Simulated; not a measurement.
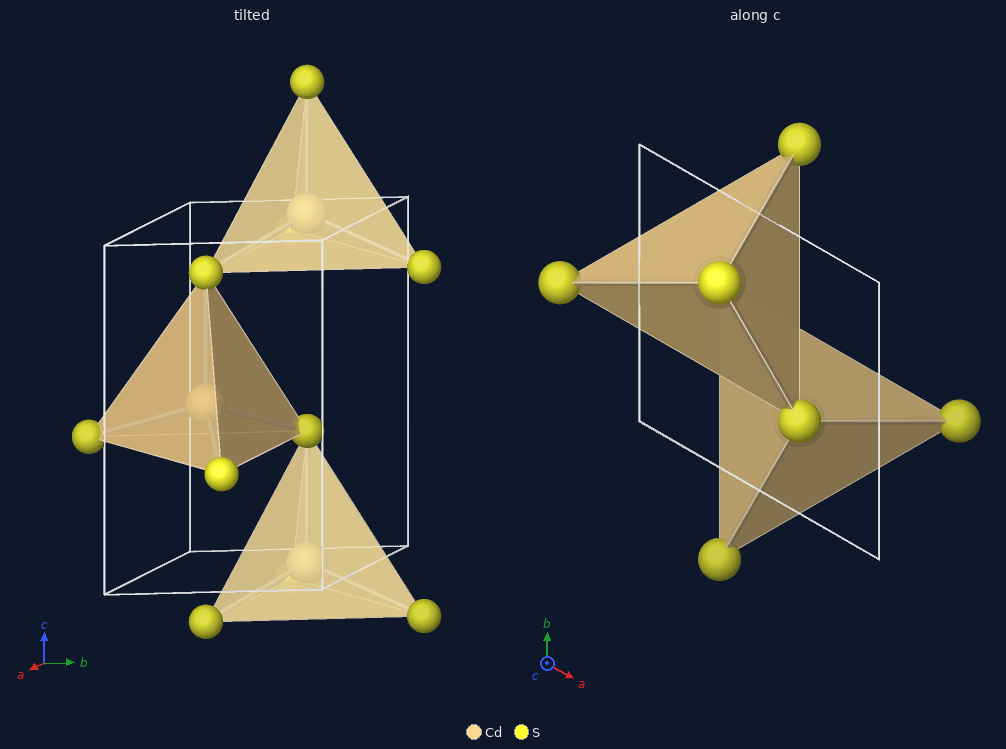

The image is a polyhedral drawing of a crystal, viewed slightly off an axis and along the c axis. The lines enclose the conventional unit cell; boundary atoms appear with their images. Some neighbours outside the box are added.

CdS, wurtzite, space group P6_3mc (No. 186), a = 4.074 Å, b = 4.074 Å, c = 6.618 Å, α = 90.00°, β = 90.00°, γ = 120.00°. It derives from a structure based on an entry of the Crystallography Open Database. The cell was then strained or its atoms displaced on purpose. The program was used for an electronic-structure calculation on it.

This one geometry was computed with an electronic-structure code (DFT, plane waves, PAW) at three levels of theory: r2SCAN, HSE06 and PBE. It was relaxed with r2SCAN and then strained.

How does the band gap change with the level of theory?

Answer. PBE: a gap of 1.32 eV, direct; r2SCAN: a gap of 1.79 eV, direct; HSE06: a gap of 2.36 eV, direct.

Collect the results in a table.

Answer.
| level | cutoff (eV) | k-mesh of the run's cell | gap (eV) | pressure (GPa) |
| --- | --- | --- | --- | --- |
| r2SCAN | 500 | 12×12×4 | 1.79 | 4.6 |
| HSE06 | 420 | 6×6×4 | 2.36 | 4.8 |
| PBE | 420 | 12×12×4 | 1.32 | 5.9 |

Gaps are taken on the k-mesh, the band path or extra points of each run.

Wall times with 4 atoms in the input: PBE single point, 6.8 s; r2SCAN single point, 18 s; HSE06 single point, 2.1 min. They ran on 4 threads of Arm Neoverse N1. Launch command: `dft run input.yaml --threads 4 --pin off --max-ram 3686MiB --backend cpu --events-out ev --progress --plain --runs-dir out`. This isn't a like-for-like benchmark. The hosts were shared with other jobs. The program was a development build.
